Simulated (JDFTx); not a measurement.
## Run report: SbAs, geometry relaxation (part 3 of 3)

SbAs (R3m, 2 atoms in the cell); Kohn-Sham DFT of a periodic cell, RPBE, PseudoDojo-SR-PBE-0.5-standard, no spin polarisation (JDFTx 1.7.0 (patched build)); cutoff 1142.88 eV, 6×6×6 k-mesh, fermi-dirac of 0.05 eV. The structure derives from a Materials Project entry.

Geometry of the input (Å; fractional positions):
```
2.0327  1.1736  3.7166
-2.0327  1.1736  3.7166
0.0000  -2.3472  3.7166
Sb 0.7709  0.7709  0.7709
As 0.2291  0.2291  0.2291
```

**Output, continued**
```
#--- Lowdin population analysis ---
# oxidation-state Sb +0.277
# oxidation-state As -0.213

-------- Electronic minimization -----------
Will mix electronic density at each iteration.
	FillingsUpdate:  mu: +0.348817519  nElectrons: 30.000000
	FillingsUpdate:  mu: +0.351182239  nElectrons: 30.000000
SCF: Cycle:  0   F: -176.269880288965851   dF: -8.251e-06   |Residual|: 3.927e-04   |deigs|: 6.803e-06
	FillingsUpdate:  mu: +0.351170964  nElectrons: 30.000000
SCF: Cycle:  1   F: -176.269880618806553   dF: -3.298e-07   |Residual|: 1.548e-04   |deigs|: 7.126e-05
	FillingsUpdate:  mu: +0.351158531  nElectrons: 30.000000
[... 3 further cycles ...]
SCF: Cycle:  5   F: -176.269880691544046   dF: -8.565e-10   |Residual|: 3.472e-06   |deigs|: 1.973e-06
	FillingsUpdate:  mu: +0.351148425  nElectrons: 30.000000
SCF: Cycle:  6   F: -176.269880691904405   dF: -3.604e-10   |Residual|: 1.377e-06   |deigs|: 4.481e-06
SCF: Converged (|Delta E|<1.000000e-09 for 2 iters).

Setting wave functions to eigenvectors of Hamiltonian
# Lattice vectors:
R =
[      3.90844     -3.90844            0  ]
[      2.25654      2.25654     -4.51308  ]
[       7.1133       7.1133       7.1133  ]
unit cell volume = 376.416

# Strain tensor in Cartesian coordinates:
[    0.0174852            0            0  ]
[            0    0.0174852   6.1865e-14  ]
[            0  6.20079e-14    0.0128081  ]

# Stress tensor in Cartesian coordinates [Eh/a0^3]:
[  8.28033e-07            0            0  ]
[            0  8.28033e-07            0  ]
[            0            0 -3.90319e-06  ]

# Ionic positions in lattice coordinates:
ion Sb   0.771631982756198   0.771631982756198   0.771631982756215 1
ion As   0.228370017243802   0.228370017243802   0.228370017243785 1

# Forces in Cartesian coordinates:
force Sb   0.000000000000000   0.000000000000001  -0.000312466147891 1
force As  -0.000000000000000  -0.000000000000000   0.000318442648270 1

# Energy components:
   Eewald =     -110.1733582009932491
       EH =       54.7190537345227668
     Eloc =     -152.7660616141693595
      Enl =      -71.9657197800011943
      Exc =      -46.5923609089296917
 Exc_core =       20.8627998944512427
       KE =      129.6458589899863796
-------------------------------------
     Etot =     -176.2697878851330415
       TS =        0.0000928067713747
-------------------------------------
        F =     -176.2698806919044046

LatticeMinimize: Iter:   9  F: -176.269880691904405  |grad|_K:  4.956e-04  alpha:  1.000e+00  linmin: -3.475e-01

#--- Lowdin population analysis ---
# oxidation-state Sb +0.278
# oxidation-state As -0.213

-------- Electronic minimization -----------
Will mix electronic density at each iteration.
	FillingsUpdate:  mu: +0.351148425  nElectrons: 30.000000
	FillingsUpdate:  mu: +0.351542560  nElectrons: 30.000000
SCF: Cycle:  0   F: -176.269881353389650   dF: -4.705e-06   |Residual|: 4.782e-04   |deigs|: 9.656e-06
	FillingsUpdate:  mu: +0.351533091  nElectrons: 30.000000
SCF: Cycle:  1   F: -176.269881885065672   dF: -5.317e-07   |Residual|: 1.511e-04   |deigs|: 2.017e-05
	FillingsUpdate:  mu: +0.351527951  nElectrons: 30.000000
[... 3 further cycles ...]
SCF: Cycle:  5   F: -176.269881970961166   dF: -9.643e-10   |Residual|: 1.796e-06   |deigs|: 2.616e-06
	FillingsUpdate:  mu: +0.351521909  nElectrons: 30.000000
SCF: Cycle:  6   F: -176.269881971432198   dF: -4.710e-10   |Residual|: 1.409e-06   |deigs|: 2.384e-06
SCF: Converged (|Delta E|<1.000000e-09 for 2 iters).

Setting wave functions to eigenvectors of Hamiltonian
# Lattice vectors:
R =
[      3.90687     -3.90687            0  ]
[      2.25563      2.25563     -4.51126  ]
[      7.11425      7.11425      7.11425  ]
unit cell volume = 376.164

# Strain tensor in Cartesian coordinates:
[    0.0170759            0            0  ]
[            0    0.0170759  6.25121e-14  ]
[            0  6.26922e-14    0.0129432  ]

# Stress tensor in Cartesian coordinates [Eh/a0^3]:
[  5.60005e-07            0            0  ]
[            0  5.60005e-07            0  ]
[            0            0 -1.88966e-06  ]

# Ionic positions in lattice coordinates:
ion Sb   0.771472406319827   0.771472406319827   0.771472406319841 1
ion As   0.228529593680173   0.228529593680173   0.228529593680159 1

# Forces in Cartesian coordinates:
force Sb   0.000000000000000  -0.000000000000001   0.000066943254585 1
force As   0.000000000000000  -0.000000000000001  -0.000041601938490 1

# Energy components:
   Eewald =     -110.2150211653144254
       EH =       54.6877995897347233
     Eloc =     -152.6930003835006744
      Enl =      -71.9660385834728658
      Exc =      -46.5923526021182965
 Exc_core =       20.8627999837054148
       KE =      129.6460237374666065
-------------------------------------
     Etot =     -176.2697894234995317
       TS =        0.0000925479326800
-------------------------------------
        F =     -176.2698819714321985

LatticeMinimize: Iter:  10  F: -176.269881971432198  |grad|_K:  1.329e-04  alpha:  1.000e+00  linmin:  2.801e-02

#--- Lowdin population analysis ---
# oxidation-state Sb +0.278
# oxidation-state As -0.213

-------- Electronic minimization -----------
Will mix electronic density at each iteration.
	FillingsUpdate:  mu: +0.351521909  nElectrons: 30.000000
	FillingsUpdate:  mu: +0.351427432  nElectrons: 30.000000
SCF: Cycle:  0   F: -176.269882082360397   dF: -1.013e-07   |Residual|: 6.457e-05   |deigs|: 2.145e-06
	FillingsUpdate:  mu: +0.351429065  nElectrons: 30.000000
SCF: Cycle:  1   F: -176.269882097521730   dF: -1.516e-08   |Residual|: 2.670e-05   |deigs|: 3.820e-06
	FillingsUpdate:  mu: +0.351430467  nElectrons: 30.000000
SCF: Cycle:  2   F: -176.269882099992031   dF: -2.470e-09   |Residual|: 1.309e-05   |deigs|: 3.130e-06
	FillingsUpdate:  mu: +0.351431231  nElectrons: 30.000000
SCF: Cycle:  3   F: -176.269882100365578   dF: -3.735e-10   |Residual|: 4.644e-06   |deigs|: 2.000e-06
	FillingsUpdate:  mu: +0.351431614  nElectrons: 30.000000
SCF: Cycle:  4   F: -176.269882100515048   dF: -1.495e-10   |Residual|: 1.651e-06   |deigs|: 2.153e-06
SCF: Converged (|Delta E|<1.000000e-09 for 2 iters).

Setting wave functions to eigenvectors of Hamiltonian
# Lattice vectors:
R =
[       3.9069      -3.9069            0  ]
[      2.25565      2.25565      -4.5113  ]
[      7.11527      7.11527      7.11527  ]
unit cell volume = 376.225

# Strain tensor in Cartesian coordinates:
[    0.0170855            0            0  ]
[            0    0.0170855  6.32062e-14  ]
[            0  6.33954e-14    0.0130881  ]

# Stress tensor in Cartesian coordinates [Eh/a0^3]:
[   5.7155e-07            0            0  ]
[            0   5.7155e-07            0  ]
[            0            0 -1.90986e-06  ]

# Ionic positions in lattice coordinates:
ion Sb   0.771494255166194   0.771494255166194   0.771494255166208 1
ion As   0.228507744833806   0.228507744833806   0.228507744833792 1

# Forces in Cartesian coordinates:
force Sb   0.000000000000000  -0.000000000000000   0.000015565108057 1
force As  -0.000000000000000  -0.000000000000000  -0.000001579237615 1

# Energy components:
   Eewald =     -110.2061467573826121
       EH =       54.6942714825235328
     Eloc =     -152.7083465218073570
      Enl =      -71.9659916980190673
      Exc =      -46.5923317615552079
 Exc_core =       20.8627999767266061
       KE =      129.6459557515700567
-------------------------------------
     Etot =     -176.2697895279440559
       TS =        0.0000925725709858
-------------------------------------
        F =     -176.2698821005150478

LatticeMinimize: Iter:  11  F: -176.269882100515048  |grad|_K:  1.104e-04  alpha:  1.000e+00  linmin: -2.025e-01

#--- Lowdin population analysis ---
# oxidation-state Sb +0.278
# oxidation-state As -0.213

-------- Electronic minimization -----------
Will mix electronic density at each iteration.
	FillingsUpdate:  mu: +0.351431614  nElectrons: 30.000000
	FillingsUpdate:  mu: +0.351377806  nElectrons: 30.000000
SCF: Cycle:  0   F: -176.269882238104231   dF: -3.115e-08   |Residual|: 1.982e-05   |deigs|: 1.911e-06
	FillingsUpdate:  mu: +0.351378519  nElectrons: 30.000000
SCF: Cycle:  1   F: -176.269882249063443   dF: -1.096e-08   |Residual|: 1.779e-05   |deigs|: 2.742e-06
	FillingsUpdate:  mu: +0.351379022  nElectrons: 30.000000
SCF: Cycle:  2   F: -176.269882249856181   dF: -7.927e-10   |Residual|: 9.953e-06   |deigs|: 2.085e-06
	FillingsUpdate:  mu: +0.351379853  nElectrons: 30.000000
SCF: Cycle:  3   F: -176.269882250045043   dF: -1.889e-10   |Residual|: 4.334e-06   |deigs|: 2.413e-06
SCF: Converged (|Delta E|<1.000000e-09 for 2 iters).

Setting wave functions to eigenvectors of Hamiltonian
# Lattice vectors:
R =
[      3.90672     -3.90672            0  ]
[      2.25555      2.25555      -4.5111  ]
[      7.11658      7.11658      7.11658  ]
unit cell volume = 376.26

# Strain tensor in Cartesian coordinates:
[    0.0170391            0            0  ]
[            0    0.0170391  6.41183e-14  ]
[            0  6.42861e-14    0.0132755  ]

# Stress tensor in Cartesian coordinates [Eh/a0^3]:
[  5.26892e-07            0            0  ]
[            0  5.26892e-07            0  ]
[            0            0 -1.69231e-06  ]

# Ionic positions in lattice coordinates:
ion Sb   0.771499521858222   0.771499521858222   0.771499521858236 1
ion As   0.228502478141778   0.228502478141778   0.228502478141764 1

# Forces in Cartesian coordinates:
force Sb   0.000000000000000  -0.000000000000000   0.000011581337250 1
force As  -0.000000000000000   0.000000000000000   0.000016344590638 1

# Energy components:
   Eewald =     -110.2014281054424885
       EH =       54.6976599753766735
     Eloc =     -152.7164430783138869
      Enl =      -71.9659708524722959
      Exc =      -46.5923125659379735
 Exc_core =       20.8627999741613621
       KE =      129.6459049686536673
-------------------------------------
     Etot =     -176.2697896839749205
       TS =        0.0000925660701229
-------------------------------------
        F =     -176.2698822500450433

LatticeMinimize: Iter:  12  F: -176.269882250045043  |grad|_K:  9.795e-05  alpha:  1.000e+00  linmin: -7.708e-01
LatticeMinimize: Converged (|Delta F|<1.000000e-06 for 2 iters).

#--- Lowdin population analysis ---
# oxidation-state Sb +0.278
# oxidation-state As -0.213

Dumping 'run.eigStats' ...
	eMin: -0.972042 at state 0 ( [ +0.000000 +0.000000 +0.000000 ] spin 0 )
	HOMO: +0.350854 at state 14 ( [ +0.166667 +0.166667 +0.333333 ] spin 0 )
	mu  : +0.351380
	LUMO: +0.376445 at state 3 ( [ +0.000000 +0.000000 +0.500000 ] spin 0 )
	eMax: +0.773234 at state 23 ( [ +0.166667 +0.500000 -0.333333 ] spin 0 )
	HOMO-LUMO gap: +0.025591
	Optical gap  : +0.027394 at state 14 ( [ +0.166667 +0.166667 +0.333333 ] spin 0 )
Done!
```

**Trajectory as extended XYZ (Å, eV, eV/Å), 13 frames, from step=0 to step=12**
```
2
Lattice="2.0327 1.1736 3.7166 -2.0327 1.1736 3.7166 0.0000 -2.3472 3.7166" Properties=species:S:1:pos:R:3:forces:R:3 step=0 energy=-4796.52783
Sb    0.0000    0.0000    8.5954    0.0000   0.0000  -0.1821
As    0.0000    0.0000    2.5544    0.0000   0.0000   0.1828
2
Lattice="2.0342 1.1745 3.7184 -2.0342 1.1745 3.7184 0.0000 -2.3489 3.7184" Properties=species:S:1:pos:R:3:forces:R:3 step=1 energy=-4796.53018
Sb    0.0000    0.0000    8.5977    0.0000   0.0000  -0.1458
As    0.0000    0.0000    2.5575    0.0000   0.0000   0.1465
2
Lattice="2.0440 1.1801 3.7290 -2.0440 1.1801 3.7290 0.0000 -2.3602 3.7290" Properties=species:S:1:pos:R:3:forces:R:3 step=2 energy=-4796.53965
Sb    0.0000    0.0000    8.6158    0.0000   0.0000   0.0066
As    0.0000    0.0000    2.5713    0.0000   0.0000  -0.0055
2
Lattice="2.0517 1.1845 3.7364 -2.0517 1.1845 3.7364 0.0000 -2.3690 3.7364" Properties=species:S:1:pos:R:3:forces:R:3 step=3 energy=-4796.54367
Sb    0.0000    0.0000    8.6331    0.0000   0.0000   0.0528
As    0.0000    0.0000    2.5761    0.0000   0.0000  -0.0523
2
Lattice="2.0625 1.1908 3.7468 -2.0625 1.1908 3.7468 0.0000 -2.3816 3.7468" Properties=species:S:1:pos:R:3:forces:R:3 step=4 energy=-4796.54653
Sb    0.0000    0.0000    8.6597    0.0000   0.0000   0.0891
As    0.0000    0.0000    2.5807    0.0000   0.0000  -0.0905
2
Lattice="2.0732 1.1970 3.7578 -2.0732 1.1970 3.7578 0.0000 -2.3940 3.7578" Properties=species:S:1:pos:R:3:forces:R:3 step=5 energy=-4796.54676
Sb    0.0000    0.0000    8.6906    0.0000   0.0000   0.0917
As    0.0000    0.0000    2.5829    0.0000   0.0000  -0.0920
2
Lattice="2.0748 1.1979 3.7607 -2.0748 1.1979 3.7607 0.0000 -2.3957 3.7607" Properties=species:S:1:pos:R:3:forces:R:3 step=6 energy=-4796.54683
Sb    0.0000    0.0000    8.7000    0.0000   0.0000   0.0719
As    0.0000    0.0000    2.5821    0.0000   0.0000  -0.0722
2
Lattice="2.0737 1.1972 3.7663 -2.0737 1.1972 3.7663 0.0000 -2.3945 3.7663" Properties=species:S:1:pos:R:3:forces:R:3 step=7 energy=-4796.54738
Sb    0.0000    0.0000    8.7208    0.0000   0.0000  -0.0148
As    0.0000    0.0000    2.5782    0.0000   0.0000   0.0153
2
Lattice="2.0721 1.1963 3.7647 -2.0721 1.1963 3.7647 0.0000 -2.3927 3.7647" Properties=species:S:1:pos:R:3:forces:R:3 step=8 energy=-4796.54759
Sb    0.0000    0.0000    8.7157    0.0000   0.0000  -0.0072
As    0.0000    0.0000    2.5785    0.0000   0.0000   0.0073
2
Lattice="2.0683 1.1941 3.7642 -2.0683 1.1941 3.7642 0.0000 -2.3882 3.7642" Properties=species:S:1:pos:R:3:forces:R:3 step=9 energy=-4796.54781
Sb    0.0000    0.0000    8.7137    0.0000   0.0000  -0.0161
As    0.0000    0.0000    2.5789    0.0000   0.0000   0.0164
2
Lattice="2.0674 1.1936 3.7647 -2.0674 1.1936 3.7647 0.0000 -2.3873 3.7647" Properties=species:S:1:pos:R:3:forces:R:3 step=10 energy=-4796.54784
Sb    0.0000    0.0000    8.7131    0.0000   0.0000   0.0034
As    0.0000    0.0000    2.5810    0.0000   0.0000  -0.0021
2
Lattice="2.0674 1.1936 3.7652 -2.0674 1.1936 3.7652 0.0000 -2.3873 3.7652" Properties=species:S:1:pos:R:3:forces:R:3 step=11 energy=-4796.54785
Sb    0.0000    0.0000    8.7146    0.0000   0.0000   0.0008
As    0.0000    0.0000    2.5812    0.0000   0.0000  -0.0001
2
Lattice="2.0673 1.1936 3.7659 -2.0673 1.1936 3.7659 0.0000 -2.3872 3.7659" Properties=species:S:1:pos:R:3:forces:R:3 step=12 energy=-4796.54785
Sb    0.0000    0.0000    8.7162    0.0000   0.0000   0.0006
As    0.0000    0.0000    2.5816    0.0000   0.0000   0.0008
```

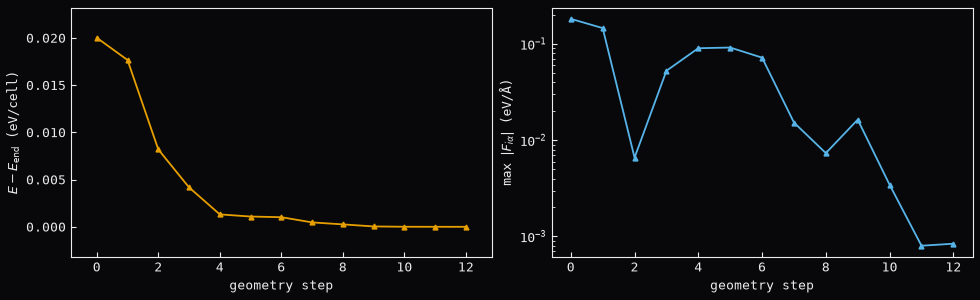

Progress of the relaxation, step by step (steps are counted from 0).

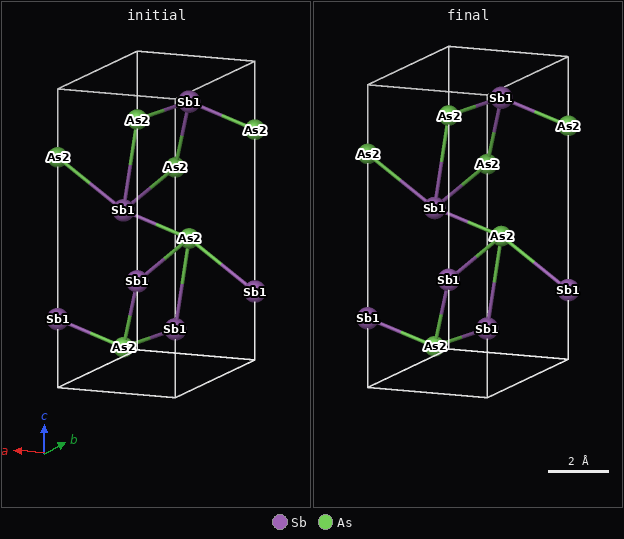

Before (left) and after (right) the relaxation, at one scale (ball-and-stick view of the cell 3 times as large as that of the calculation, set on its symmetry axes, seen at an oblique angle). The largest moves relative to the cell, 0.007 Å, are those of Sb1 and As2. Largest moves by element: Sb 0.007 Å, As 0.007 Å. Cell: a = b 4.065 → 4.135 Å (+1.7 %), c 11.150 → 11.298 Å (+1.3 %). Volume +4.8 %. Among the contacts that change: Sb1–As2 3.303 → 3.363 Å. The space group stays R3m (No. 160). The energy falls by 20.0 meV per cell of the calculation in 12 geometry steps. Largest force component: 0.18 eV/Å at the start, 0.00084 eV/Å at the end. (Atoms are counted from 1 in the order of the input.)

The command was `jdftx -c 1 -i SbAs.in -o SbAs.out`.
